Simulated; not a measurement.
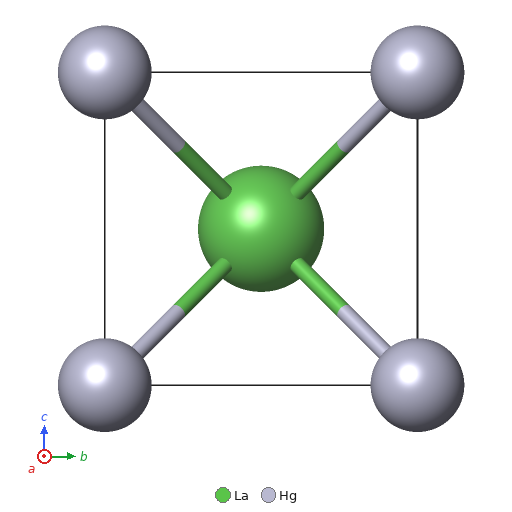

This ball-and-stick model is shown along the a axis. The wireframe shows the conventional unit cell.

Cell dimensions are a = 3.759 Å, b = 3.759 Å, c = 3.759 Å, α = 90.00°, β = 90.00°, γ = 90.00°.

Bonding distances used: Hg–La up to 3.65 Å (cut-off distances).

The composition is LaHg.

Question: How many neighbours does La have, and of what kind?

Answer: Eight Hg in a cubic arrangement at about 3.3 Å.

Question: Describe the connectivity.

Answer: The bonds build a three-dimensional framework.

Starting structure: a structure as deposited in the Crystallography Open Database. The cell was then strained or its atoms displaced on purpose. The program was used for an electronic-structure calculation on it.

At this level of theory the cell isn't at rest (compressed, at 8 GPa), so its distances can differ from those at equilibrium, the more so the softer the solid.

The run behind this (2 atoms in its input) took 10 s of wall time on one thread of Intel Xeon 6975P-C (Granite Rapids), with a peak memory of 0.41 GiB. The host was shared with other jobs. The program was a development build.
